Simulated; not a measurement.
The calculation's input:

```
crystal:
  lattice:
    - [3.078615386, 0.0, 0.0]
    - [-1.539307693, 2.7061515198, 0.0]
    - [0.0, 0.0, 4.8232571822]
  atoms:
    - { symbol: Ta, position: [0.6666666667, 0.3333333333, 0.7462554482] }
    - { symbol: Ta, position: [0.3333333333, 0.6666666667, 0.2537445518] }
    - { symbol: "N", position: [0.0, 0.0, 0.0] }
basis:
  ecutwfc: 420
kpoints:
  mp_grid: { grid: [18, 18, 10] }
hamiltonian:
  xc: pbesol
scf:
  occupations: { method: gaussian, width: 0.15 }
output:
  forces: true
  stress: true
  eigenvalues: true
  write_density: true
  write_potential: true
  elf: true
  volumetric_format: npy
```

Launched as:

```sh
dft run input.yaml --threads 1 --pin off --max-ram 2560MiB --backend cpu --events-out ev --progress --plain --runs-dir out
```

Below, planes, directions and counts refer to the conventional cell (a = 5.41 Å, b = 3.08 Å, c = 4.82 Å, α = 90.00°, β = 90.00°, γ = 90.00°).

Space group C2/m; a structure from a database of computed crystals, not necessarily the ambient phase; changed on purpose from its base cell (strain +0.0150 x Voigt [0, 1, 0, 0, 0, 0], atoms carried along); computed pressure about −4 GPa in this cell; computed without spin polarisation.

These are results of DFT PBEsol, scalar-relativistic, plane waves, PAW, not measurements.

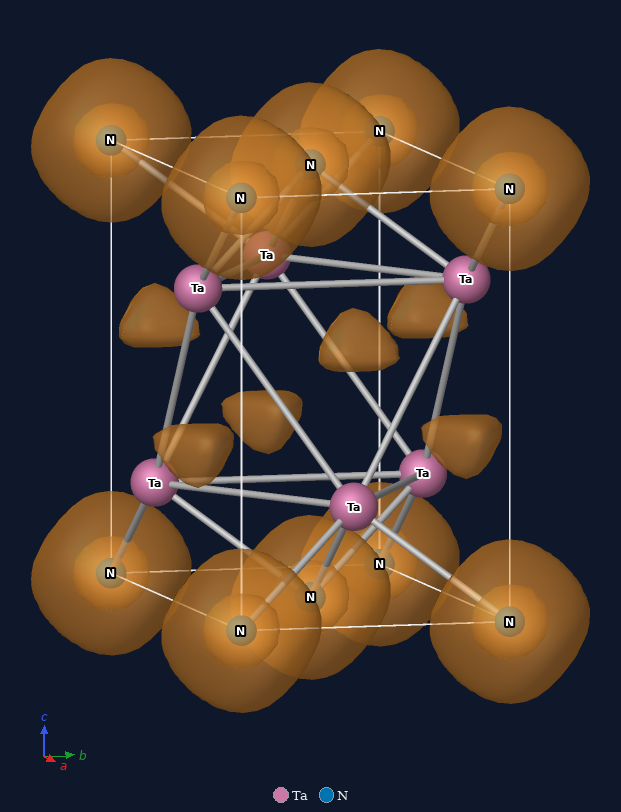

Ta2N. Isosurface of the ELF at 0.65 (orange), seen slightly off an axis. Core shells and regions of very low density are left out. Sticks mark near contacts.

In a PAW calculation such maps are meaningful between the atoms, not at the nuclei.

What do the ELF domains correspond to?

The ELF exceeds this value in two regions wrapped around N (the valence shell of each) and four pockets between the atoms, centred on no nucleus (multi-centre or interstitial), counted in one cell of 6 atoms. Any copies at cell faces, edges or corners count once.

Values along some short contacts:
Ta–N (2.16 Å): the ELF peaks at about 0.80 in the valence shell of N, 0.6 Å from its nucleus, and drops to about 0.20 between the two atoms: no shared electron pair shows on this line. Ta–Ta (2.97 Å): the ELF is about 0.35 at the midpoint.

Does the calculation give a band gap?

It has no gap at the Fermi level in this calculation; for some compounds with open d or f shells that is a failure of the functional, or of the magnetic order tried, and not a property.

Run time: the PBEsol single point behind this (3 atoms in its input) took 55 s of wall time on one thread of Intel Xeon Platinum 8259CL (Skylake/Cascade Lake), with a peak memory of 0.8 GiB. The host was shared, and the program was a development build.
